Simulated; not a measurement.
Consider CdF$_{2}$.

Input file:

```
crystal:
  lattice:
    - [0.0, 2.5626338618, 2.6143990658]
    - [2.5626338618, 0.0, 2.6143990658]
    - [2.5626338618, 2.5626338618, 0.0]
  atoms:
    - { symbol: Cd, position: [0.0, 0.0, 0.0] }
    - { symbol: F, position: [0.25, 0.25, 0.25] }
    - { symbol: F, position: [0.75, 0.75, 0.75] }
basis:
  ecutwfc: 520.0
kpoints:
  mp_grid: { grid: [8, 8, 8] }
hamiltonian:
  xc: pbesol
scf:
  occupations: { method: gaussian, width: 0.05 }
output:
  forces: true
  stress: true
  eigenvalues: true
  write_density: true
  write_potential: true
  elf: true
  volumetric_format: npy
```

Run with:

```sh
dft run input.yaml --threads 1 --pin off --max-ram 2048MiB --backend cpu --events-out ev --progress --plain --runs-dir out
```

Below, planes, directions and counts refer to the conventional cell (a = 3.62 Å, b = 3.62 Å, c = 5.23 Å, α = 90.00°, β = 90.00°, γ = 90.00°).

Space group I4/mmm; computed pressure about 19 GPa in this cell.

Computed with DFT PBEsol, scalar-relativistic, plane waves, PAW.

Predict the valence pseudo-density and electron localisation function between the atoms.

Cd–F (2.23 Å): ρ at the midpoint is about 0.41 e/Å³; the ELF peaks at about 0.80 in the valence shell of F, 0.6 Å from its nucleus, and drops to about 0.10 between the two atoms; no shared electron pair shows on this line.

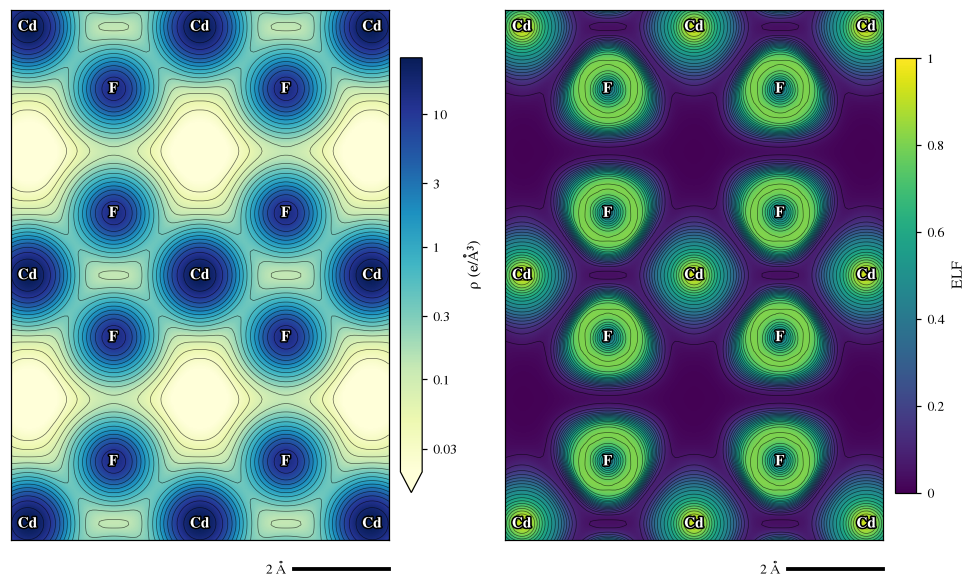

Computed valence pseudo-density and electron localisation function on the (010) plane of the conventional cell, in this order. 

In a PAW calculation such maps are meaningful between the atoms, not at the nuclei.

Timing: the PBEsol single point behind this (3 atoms in its input) took 3.8 s of wall time on one thread of Arm Neoverse V1, with a peak memory of 0.33 GiB. The host was shared with other jobs. The program was a development build.
